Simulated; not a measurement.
# Geometry relaxation, with input and output: Mg$_{15}$O$_{16}$ (charge −2) (part 1 of 3)

Mg$_{15}$O$_{16}$ (defect cell, 31 atoms in the cell, total charge −2), computed with DFT PBE, scalar-relativistic, plane waves, PAW, spin-polarised.

The structure derives from a Materials Project entry. It belongs to a series of runs on one base structure; here: V_Mg, charge -2, atoms relaxed at the host's cell.

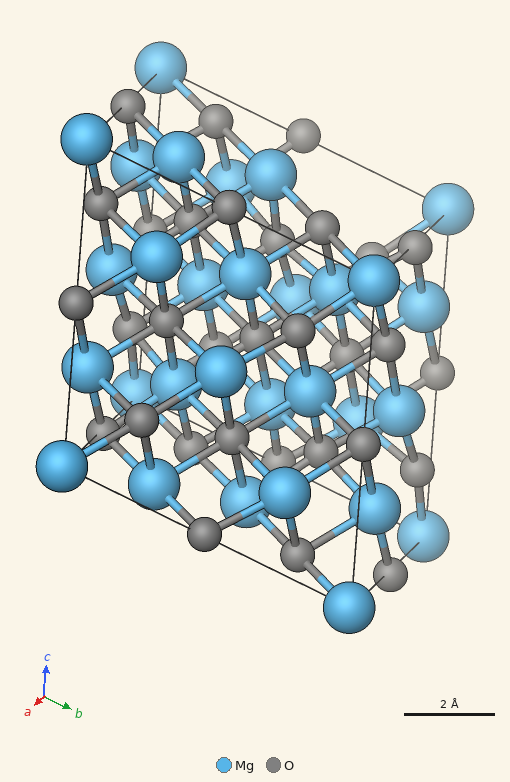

**Figure 1.** The input geometry (ball-and-stick view of the cell of the calculation, seen slightly off an axis). Near neighbours in the crystal (not all of them lie inside the picture): Mg has 6 O at 2.01 to 2.17 Å; O has 5 Mg at 2.01 to 2.11 Å; O has 6 Mg at 2.13 to 2.17 Å.

Key numbers:

| quantity | value |
| --- | --- |
| outcome | converged |
| electrons treated | 248 |
| free energy | −37959.9500 eV |
| Fermi energy | 10.099 eV |
| gap on the k-point mesh | 5.70 eV |
| net moment of the cell | 0.00 μB |
| integrated absolute moment | 0.00 μB |
| final volume | 307.84 Å³ |
| largest force (length of the vector) at the end | 0.002 eV/Å |
| hardware | 8 threads of Arm Neoverse V1, 24 GiB of memory available, shared host |
| wall time | 45 s (CPU time 5.8 min) |
| peak memory | 1.9 GiB |

The program warns: starting moments were lost or changed.

Input file:
```yaml
crystal:
  lattice:
    - [4.2535896649, -4.2535896649, 4.2535896649]
    - [-4.2535896649, 4.2535896649, 4.2535896649]
    - [-4.2535896649, -4.2535896649, -4.2535896649]
  atoms:
    - { symbol: Mg, position: [0.495265301, 0.7496978427, 0.7551803669] }
    - { symbol: Mg, position: [0.75026143, 0.7497521094, 0.5003427878] }
    - { symbol: Mg, position: [0.0051560092, -0.005251841, 1.0002482461] }
    - { symbol: Mg, position: [0.2501789444, -0.0052643754, 0.7552089192] }
    - { symbol: Mg, position: [0.0051723029, 0.7496774577, 0.2452794951] }
    - { symbol: Mg, position: [0.7501814331, 0.2495821601, 0.0001987755] }
    - { symbol: Mg, position: [0.4951898345, -0.0053431794, 0.4903285598] }
    - { symbol: Mg, position: [0.7403199406, -0.0052834253, 0.2453264387] }
    - { symbol: Mg, position: [0.0051303901, 0.2595455717, 0.7552360149] }
    - { symbol: Mg, position: [0.4951890146, 0.5046210691, 0.0002710431] }
    - { symbol: Mg, position: [0.2501442606, 0.2496435869, 0.5002197131] }
    - { symbol: Mg, position: [0.7601024185, 0.5046495732, 0.7552291502] }
    - { symbol: Mg, position: [0.495179742, 0.2397501912, 0.2452722001] }
    - { symbol: Mg, position: [0.0051601997, 0.5046509578, 0.5101331403] }
    - { symbol: Mg, position: [0.2501503115, 0.5046374004, 0.2452482272] }
    - { symbol: O, position: [0.2509611718, 0.0144762254, 0.2648346476], spin: 0.333 }
    - { symbol: O, position: [0.5112064994, 0.0111137351, 0.0002093437], spin: 0.333 }
    - { symbol: O, position: [0.7501837813, -0.0003654442, 0.7502989862] }
    - { symbol: O, position: [0.0001130756, 0.2496206111, 0.2502667454] }
    - { symbol: O, position: [0.2501696728, 0.2496069702, 0.0002331707] }
    - { symbol: O, position: [0.0002141512, -0.0003224291, 0.5003193215] }
    - { symbol: O, position: [0.7501822105, 0.49962591, 0.2503064952] }
    - { symbol: O, position: [0.5001697743, 0.2496541742, 0.7502789668] }
    - { symbol: O, position: [0.7502068311, 0.2496677347, 0.5002591893] }
    - { symbol: O, position: [-0.0137014875, 0.4861219699, 0.0005365494], spin: 0.333 }
    - { symbol: O, position: [0.5128146961, 0.7467501012, 0.2620714254], spin: 0.333 }
    - { symbol: O, position: [0.2516391193, 0.4878368404, 0.7383668916], spin: 0.333 }
    - { symbol: O, position: [0.7501882785, 0.7496823574, 0.0002424041] }
    - { symbol: O, position: [0.5002282167, 0.4996893731, 0.5003181363] }
    - { symbol: O, position: [-0.0104268512, 0.7492493571, 0.7373308766], spin: 0.333 }
    - { symbol: O, position: [0.2501972151, 0.7496715447, 0.5003182308] }
  host:
    lattice:
      - [0.0, 2.1267948325, 2.1267948325]
      - [2.1267948325, 0.0, 2.1267948325]
      - [2.1267948325, 2.1267948325, 0.0]
    atoms:
      - { symbol: Mg, position: [0.0, 0.0, 0.0] }
      - { symbol: O, position: [0.5, 0.5, 0.5] }
total_charge: -2
basis:
  ecutwfc: 420
  xc_grid: 2
kpoints:
  mp_grid: { grid: [2, 2, 2], shift: [0.5, 0.5, 0.5] }
hamiltonian:
  xc: pbe
scf:
  occupations: { method: gaussian, width: 0.02 }
  lower_state_search: "off"
output:
  forces: true
  stress: false
  eigenvalues: true
  populations: true
  charged_corrections:
    defect_position: [0.25, 0.75, 0.0]
    epsilon: [[11.1919, 0.0, 0.0], [0.0, 11.1919, 0.0], [0.0, 0.0, 11.1919]]
  write_density: true
  write_potential: true
  elf: true
  volumetric_format: npy
magnetization:
  spin_polarized: true
relax:
  adjacent_minimum: "off"
  f_tol: 0.03
  max_steps: 40
```

Launch command:
```bash
dft run input.yaml --threads 8 --pin off --max-ram 16384MiB --backend cpu --events-out ev --progress --plain --runs-dir out
```

Output:
```
Engine: dft, aarch64-unknown-linux-gnu
Pseudopotentials: kind: paw
Pseudopotential: Mg, paw, valence charge 10, recommended cutoff 420 eV (normal), Mg.paw
Pseudopotential: O, paw, valence charge 6, recommended cutoff 420 eV (normal), O.paw
Functional definition: PBE
  parameter kappa = 0.804
  parameter beta = 0.06672455060314922
  exchange = pbe_x(kappa = kappa, mu = beta*pi^2/3)
  correlation = pbe_c(beta = beta)
Crystal: 31 atoms, lattice volume = 307.841 Å³
Basis set: ecut = 420 eV, 6051 PW (Γ), exchange–correlation on 100×100×100 points (8 copies of the dense FFT grid, shifted against one another)
Bands: 156, of which v1, the nominal top of the filled ones, is band 124 counted from 1 (123 counted from 0)
Symmetry: 1 space group operations
Space group: P1 (ITA 1), of the structure as read, at distance tolerance 6.8e-5 Å
Magnetic group: BNS 1.1 (UNI 1), of the structure as read, at distance tolerance 6.8e-5 Å
k-points: 4 of 8 (time reversal used)
Non-local potential: Mg, projectors of the file, l = 0: 3, l = 1: 2, l = 2: 1
Non-local potential: O, projectors of the file, l = 0: 2, l = 1: 2, l = 2: 1
PAW form: soft (Blöchl's): semilocal exchange-correlation on the pseudo side does not see the compensation charge
PAW one-centre angular grid: Mg, 110 points (default); XC on 64 Gauss nodes
PAW one-centre angular grid: O, 110 points (default); XC on 64 Gauss nodes
Initial density: superposition of atomic densities (chi_scale 0.1, normalization cell, long waves kept (reshape's long-wave potential 0.08 eV rms))
Starting moments: Σ|m| = 1.998 μB on 6 of 31 sites
Initial wavefunctions: pseudopotential atomic-orbital guess
Functional: x = pbe(κ = 0.804, μ = 0.2195149727645171), c = pbe(β = 0.06672455060314922)
iter 1 solved again at ethr=2.13e-3 eV; its pass at ethr=3.10e-3 eV (dr2=5.28e0 eV) is discarded
SCF iter   1: F=—  HF=-37958.989584 eV  |F-HF|=—  |Δ(HF+E_count)|=         —  Δρ=3.11e-2 (↑3.08e-2 ↓3.11e-2)  dr2=5.27e0  dr2_m=4.25e-1  M=0.000 μB ∫|m|=0.459 μB  β_m=0.30  ethr=2.13e-3  ⟨swp⟩=1.8  Hψ=6818  notcnv=0
preconditioner: auto → Resta (q_TF=auto, 2.632 Å⁻¹)  ε∞=3.4  [insulator: Δε(μ)=5.315 eV  Ē_g=15.492 eV  σ=0.020 eV  W_gap=1.00  n_scr=86 (ndim 8)  ℏωp=23.9 eV  f_vac=0.005  D(μ)=0.00/eV (n_scr^D=0)  ε∞_Penn≈3.4]
spin=Collinear: Resta preconditioning applied to the charge; magnetization (m = ρ↑ − ρ↓) channel mixes plain (no charge-response kernel on spin).
SCF iter   2: F=—  HF=-37959.114229 eV  |F-HF|=—  |Δ(HF+E_count)|=   1.25e-1  Δρ=2.22e-2 (↑2.22e-2 ↓2.19e-2)  dr2=2.78e0  dr2_m=2.35e-1  M=0.000 μB ∫|m|=0.358 μB  β_m=0.30  ethr=2.13e-3  ⟨swp⟩=2.0  Hψ=1504  notcnv=0
SCF iter   3: F=—  HF=-37959.845658 eV  |F-HF|=—  |Δ(HF+E_count)|=   7.31e-1  Δρ=8.43e-3 (↑8.43e-3 ↓7.80e-3)  dr2=1.69e-1  dr2_m=1.29e-1  M=0.000 μB ∫|m|=0.278 μB  β_m=0.30  ethr=1.12e-3  ⟨swp⟩=3.0  Hψ=2486  notcnv=0
SCF iter   4: F=—  HF=-37959.894492 eV  |F-HF|=—  |Δ(HF+E_count)|=   4.88e-2  Δρ=5.51e-3 (↑5.33e-3 ↓5.51e-3)  dr2=2.05e-2  dr2_m=7.21e-2  M=0.000 μB ∫|m|=0.217 μB  β_m=0.30  ethr=6.83e-5  ⟨swp⟩=2.0  Hψ=1995  notcnv=0  defer=97
SCF iter   5: F=—  HF=-37959.911522 eV  |F-HF|=—  |Δ(HF+E_count)|=   1.70e-2  Δρ=3.94e-3 (↑3.90e-3 ↓3.94e-3)  dr2=5.79e-3  dr2_m=4.07e-2  M=0.000 μB ∫|m|=0.171 μB  β_m=0.30  ethr=8.25e-6  ⟨swp⟩=2.0  Hψ=2302  notcnv=0  defer=97
SCF iter   6: F=—  HF=-37959.926341 eV  |F-HF|=—  |Δ(HF+E_count)|=   1.48e-2  Δρ=2.90e-3 (↑2.90e-3 ↓2.86e-3)  dr2=5.19e-4  dr2_m=2.31e-2  M=0.000 μB ∫|m|=0.135 μB  β_m=0.30  ethr=2.33e-6  ⟨swp⟩=2.0  Hψ=2302  notcnv=0  defer=97
SCF iter   7: F=—  HF=-37959.931461 eV  |F-HF|=—  |Δ(HF+E_count)|=   5.12e-3  Δρ=2.20e-3 (↑2.14e-3 ↓2.20e-3)  dr2=9.85e-5  dr2_m=1.33e-2  M=0.000 μB ∫|m|=0.106 μB  β_m=0.30  ethr=2.09e-7  ⟨swp⟩=2.9  Hψ=2258  notcnv=0  defer=97
Mixer restart at iter 7: flushing history
spin-set hold released at iteration 7 (site moments contracting): the magnetisation degrees of freedom join the quasi-Newton model from the next iteration; the mixer history was flushed
SCF iter   8: F=—  HF=-37959.933895 eV  |F-HF|=—  |Δ(HF+E_count)|=   2.43e-3  Δρ=1.66e-3 (↑1.63e-3 ↓1.66e-3)  dr2=6.10e-5  dr2_m=7.65e-3  M=0.000 μB ∫|m|=0.084 μB  β_m=0.65  ethr=3.97e-8  ⟨swp⟩=3.5  Hψ=2627  notcnv=0  defer=97
SCF iter   9: F=—  HF=-37959.937280 eV  |F-HF|=—  |Δ(HF+E_count)|=   3.38e-3  Δρ=9.88e-5 (↑6.76e-5 ↓9.88e-5)  dr2=7.31e-6  dr2_m=1.86e-5  M=0.000 μB ∫|m|=0.008 μB  β_m=0.75  ethr=2.46e-8  ⟨swp⟩=3.5  Hψ=2739  notcnv=0  defer=98
iter 10 did not close the SCF: its close was put off for a magnetic moment that had not settled (scf_convergence_deferred on its scf_iter line)
SCF iter  10: F=-37959.937314 eV  HF=-37959.937313 eV  |F-HF|=5.28e-7  |Δ(HF+E_count)|=   3.38e-5  Δρ=4.47e-5 (↑4.47e-5 ↓1.72e-5)  dr2=4.72e-6  dr2_m=1.96e-6  M=0.000 μB ∫|m|=0.003 μB  β_m=0.78  ethr=2.95e-9  ⟨swp⟩=15.0  Hψ=10847  notcnv=0
iter 11 did not close the SCF: its close was put off for a magnetic moment that had not settled (scf_convergence_deferred on its scf_iter line)
SCF iter  11: F=-37959.937316 eV  HF=-37959.937317 eV  |F-HF|=7.06e-7  |Δ(HF+E_count)|=   3.73e-6  Δρ=1.97e-5 (↑9.16e-6 ↓1.97e-5)  dr2=1.76e-6  dr2_m=1.76e-7  M=0.000 μB ∫|m|=0.001 μB  β_m=0.72  ethr=1.90e-9  ⟨swp⟩=9.0  Hψ=8773  notcnv=0
SCF iter  12: F=-37959.937318 eV  HF=-37959.937317 eV  |F-HF|=7.51e-8  |Δ(HF+E_count)|=   2.64e-7  Δρ=2.90e-6 (↑2.32e-6 ↓2.90e-6)  dr2=1.03e-7  dr2_m=2.07e-9  M=0.000 μB ∫|m|=0.000 μB  ethr=7.08e-10  ⟨swp⟩=7.8  Hψ=7729  notcnv=0
WARN: the starting moments were not kept: the SCF closed with an absolute magnetisation of 9.3e-5 μB, where they sum to 1.998 μB in size (6 sites). That is at most 0.1 of that sum. Measured as dr2_m measures the in/out step, that magnetisation stands 5.8e-10 eV from none, at or under the dr2_threshold of 2.3e-5 eV: it is no larger than a step whose dr2_m would equal this threshold. The system may hold no moment; this SCF shows only that its start led to no more than that. To try another start: raise the starting moments (crystal.atoms[].spin, magnetization.per_species, magnetization.initial_magnetization, or on a non-collinear deck that types none of these the spinor_matrix: blocks that start its atoms; where the total moment is fixed, keep their sum and leave initial_magnetization as it is; typed ones take the place of any that the run laid by itself, positive ones on a crystal's lanthanoids without a Hubbard term where scf.initial_density.shell_occupations: [] is typed) or, if the notice of its spin-set hold's release reads "site moments contracting" or "site moments show no strong build", lengthen the hold (scf.mixing.spin_hold: { on: { confirm: 4 } }). Each may lead to a state that holds a moment. A second SCF, from the converged charge density, with the starting moments and any scf.initial_density.shell_occupations laid on it anew, would have followed, and was not run: the deck does not ask for one (magnetization.retry_lost_moments is false, the default). To let it run, set magnetization.retry_lost_moments: true and run the deck again, where that key's refused combinations let it; where memory then withholds it, that run's warning says so.
SCF 1 converged in 12 iterations: F = -37959.937318 eV  dr2 = 1.03e-7
  greatest PAW one-centre occupation: 1.000 electrons in one spin orbital (limit 2), on the Mg atom at site 10 (counted from 0), in its partial waves of l = 0
relax step   1: F+E_penalty+E_count = -37959.93731750 eV  Δ(F+E_penalty+E_count) = +0.000e0 eV  max|allowed force component| = 3.125e-1 eV/Å  Δτ_max = 0.0000 Å  (12 SCF iters, dr2 threshold 2.25e-5 eV, accepted)
Initial density: handed on by an earlier stage of this run
Starting moments: Σ|m| = 1.998 μB on 6 of 31 sites; this step starts from the density that it was given
Initial wavefunctions: those handed on with the density
iter 1 solved again at ethr=2.41e-7 eV; its pass at ethr=3.10e-3 eV (dr2=5.99e-4 eV) is discarded
SCF iter   1: F=—  HF=-37959.946951 eV  |F-HF|=—  |Δ(HF+E_count)|=         —  Δρ=5.30e-4 (↑5.30e-4 ↓3.72e-4)  dr2=6.64e-4  dr2_m=2.24e-4  M=0.000 μB ∫|m|=0.005 μB  β_m=0.30  ethr=2.41e-7  ⟨swp⟩=2.0  Hψ=3428  notcnv=0  defer=194
preconditioner: auto → Resta (q_TF=auto, 2.632 Å⁻¹)  ε∞=3.3  [insulator: Δε(μ)=5.691 eV  Ē_g=15.651 eV  σ=0.020 eV  W_gap=1.00  n_scr=86 (ndim 8)  ℏωp=23.9 eV  f_vac=0.013  D(μ)=0.00/eV (n_scr^D=0)  ε∞_Penn≈3.3]
spin=Collinear: Resta preconditioning applied to the charge; magnetization (m = ρ↑ − ρ↓) channel mixes plain (no charge-response kernel on spin).
SCF iter   2: F=—  HF=-37959.947027 eV  |F-HF|=—  |Δ(HF+E_count)|=   7.61e-5  Δρ=3.76e-4 (↑3.76e-4 ↓2.67e-4)  dr2=3.22e-4  dr2_m=1.22e-4  M=0.000 μB ∫|m|=0.003 μB  β_m=0.63  ethr=2.41e-7  ⟨swp⟩=2.0  Hψ=1161  notcnv=0  defer=194
SCF iter   3: F=—  HF=-37959.947157 eV  |F-HF|=—  |Δ(HF+E_count)|=   1.30e-4  Δρ=6.33e-5 (↑6.33e-5 ↓6.20e-5)  dr2=2.83e-5  dr2_m=2.29e-6  M=0.000 μB ∫|m|=0.000 μB  β_m=0.60  ethr=1.30e-7  ⟨swp⟩=2.0  Hψ=1501  notcnv=0  defer=194
iter 4 did not close the SCF: its close was put off for a magnetic moment that had not settled (scf_convergence_deferred on its scf_iter line)
SCF iter   4: F=-37959.947155 eV  HF=-37959.947155 eV  |F-HF|=2.39e-7  |Δ(HF+E_count)|=   1.41e-6  Δρ=1.20e-5 (↑1.20e-5 ↓1.16e-5)  dr2=1.71e-6  dr2_m=1.59e-8  M=0.000 μB ∫|m|=0.000 μB  β_m=0.77  ethr=2.46e-9  ⟨swp⟩=16.0  Hψ=11129  notcnv=0
SCF iter   5: F=-37959.947156 eV  HF=-37959.947156 eV  |F-HF|=1.46e-7  |Δ(HF+E_count)|=   2.53e-7  Δρ=5.78e-6 (↑5.64e-6 ↓5.78e-6)  dr2=3.16e-7  dr2_m=1.91e-9  M=0.000 μB ∫|m|=0.000 μB  ethr=6.90e-10  ⟨swp⟩=8.0  Hψ=8218  notcnv=0
the starting moments were not kept: the SCF closed with an absolute magnetisation of 2.5e-5 μB, where they sum to 1.998 μB in size (6 sites). That is at most 0.1 of that sum. Measured as dr2_m measures the in/out step, that magnetisation stands 3.4e-11 eV from none, at or under the dr2_threshold of 6.1e-6 eV: it is no larger than a step whose dr2_m would equal this threshold.
SCF 2 converged in 5 iterations: F = -37959.947156 eV  dr2 = 3.16e-7
relax step   2: F+E_penalty+E_count = -37959.94715553 eV  Δ(F+E_penalty+E_count) = -9.838e-3 eV  max|allowed force component| = 1.169e-1 eV/Å  Δτ_max = 0.0157 Å  (5 SCF iters, dr2 threshold 6.10e-6 eV, accepted)
SCF iter   1: F=—  HF=-37959.950212 eV  |F-HF|=—  |Δ(HF+E_count)|=         —  Δρ=3.38e-4 (↑3.38e-4 ↓3.07e-4)  dr2=7.56e-4  dr2_m=8.50e-5  M=0.000 μB ∫|m|=0.003 μB  β_m=0.30  ethr=1.24e-6  ⟨swp⟩=3.0  Hψ=2326  notcnv=0  defer=194
preconditioner: auto → Resta (q_TF=auto, 2.632 Å⁻¹)  ε∞=3.3  [insulator: Δε(μ)=5.696 eV  Ē_g=15.652 eV  σ=0.020 eV  W_gap=1.00  n_scr=86 (ndim 8)  ℏωp=23.9 eV  f_vac=0.013  D(μ)=0.00/eV (n_scr^D=0)  ε∞_Penn≈3.3]
spin=Collinear: Resta preconditioning applied to the charge; magnetization (m = ρ↑ − ρ↓) channel mixes plain (no charge-response kernel on spin).
SCF iter   2: F=—  HF=-37959.950155 eV  |F-HF|=—  |Δ(HF+E_count)|=   5.67e-5  Δρ=2.41e-4 (↑2.41e-4 ↓2.21e-4)  dr2=3.88e-4  dr2_m=4.62e-5  M=0.000 μB ∫|m|=0.002 μB  β_m=0.65  ethr=3.05e-7  ⟨swp⟩=1.0  Hψ=1440  notcnv=0  defer=194
SCF iter   3: F=—  HF=-37959.950109 eV  |F-HF|=—  |Δ(HF+E_count)|=   4.62e-5  Δρ=5.61e-5 (↑5.61e-5 ↓5.29e-5)  dr2=2.67e-5  dr2_m=4.47e-7  M=0.000 μB ∫|m|=0.000 μB  β_m=0.58  ethr=1.56e-7  ⟨swp⟩=2.0  Hψ=1670  notcnv=0  defer=194
SCF iter   4: F=—  HF=-37959.949963 eV  |F-HF|=—  |Δ(HF+E_count)|=   1.46e-4  Δρ=1.18e-5 (↑1.18e-5 ↓1.18e-5)  dr2=1.03e-6  dr2_m=5.61e-9  M=0.000 μB ∫|m|=0.000 μB  β_m=0.79  ethr=1.08e-8  ⟨swp⟩=2.0  Hψ=1492  notcnv=0  defer=194
iter 5 did not close the SCF: its close was put off for a magnetic moment that had not settled (scf_convergence_deferred on its scf_iter line)
SCF iter   5: F=-37959.949963 eV  HF=-37959.949963 eV  |F-HF|=3.30e-8  |Δ(HF+E_count)|=   3.75e-7  Δρ=3.61e-6 (↑3.61e-6 ↓3.40e-6)  dr2=9.85e-8  dr2_m=7.76e-10  M=0.000 μB ∫|m|=0.000 μB  β_m=0.76  ethr=4.03e-11  ⟨swp⟩=13.0  Hψ=8944  notcnv=0
SCF iter   6: F=-37959.949963 eV  HF=-37959.949963 eV  |F-HF|=7.32e-9  |Δ(HF+E_count)|=   8.96e-9  Δρ=1.50e-6 (↑1.50e-6 ↓1.37e-6)  dr2=1.69e-8  dr2_m=2.12e-10  M=0.000 μB ∫|m|=0.000 μB  ethr=3.97e-11  ⟨swp⟩=6.0  Hψ=6544  notcnv=0
the starting moments were not kept: the SCF closed with an absolute magnetisation of 6.3e-6 μB, where they sum to 1.998 μB in size (6 sites). That is at most 0.1 of that sum. Measured as dr2_m measures the in/out step, that magnetisation stands 4.5e-12 eV from none, at or under the dr2_threshold of 1.0e-7 eV: it is no larger than a step whose dr2_m would equal this threshold.
SCF 3 converged in 6 iterations: F = -37959.949963 eV  dr2 = 1.69e-8
relax step   3: F+E_penalty+E_count = -37959.94996342 eV  Δ(F+E_penalty+E_count) = -2.808e-3 eV  max|allowed force component| = 1.733e-3 eV/Å  Δτ_max = 0.0092 Å  (6 SCF iters, accepted)
```

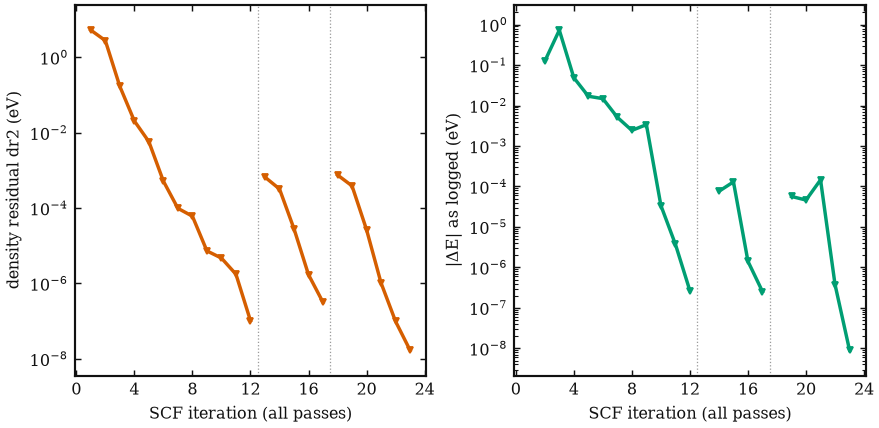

**Figure 2.** Convergence of the self-consistent field: density residual dr2 and size of the energy change against the SCF iteration. The dotted lines part the SCF passes of the relaxation: geometry steps, rejected trials and re-solves on a re-selected basis. The passes take 12, 5 and 6 iterations.
